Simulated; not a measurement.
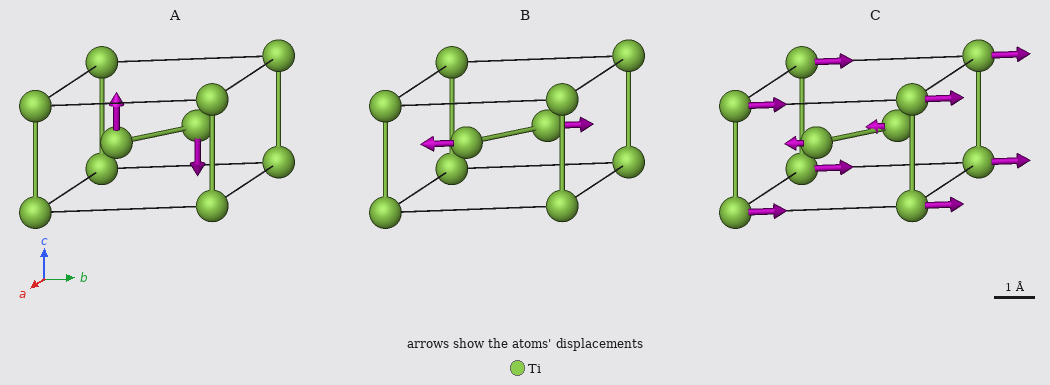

Modes of crystalline Ti at 1.02 times its rest volume, space group P6/mmm (No. 191), at the zone centre (one member of each degenerate set). The purple arrows give the relative displacements of the atoms. Style: ball-and-stick. Shown: the cell of the calculation, slightly off an axis.

Computed with DFT PBEsol, scalar-relativistic, plane waves, PAW.

The frequencies depend somewhat on the k-mesh and the smearing.

Give the symmetry species and the selection rules of each.

A is B₁g, silent by symmetry (neither infrared- nor Raman-active) (122 cm⁻¹). B is E₂g, Raman-active by symmetry (184 cm⁻¹). C is E₁u, infrared-active by symmetry (162 cm⁻¹). The crystal has a centre of inversion, so no mode is both. In a metal the free carriers screen the infrared response.

Cost: the PBEsol phonon run behind this took 2.3 min of wall time on one thread of Intel Xeon Platinum 8488C (Sapphire Rapids), with a peak memory of 1.7 GiB. The host was shared, so the time is rough. The program was a development build.
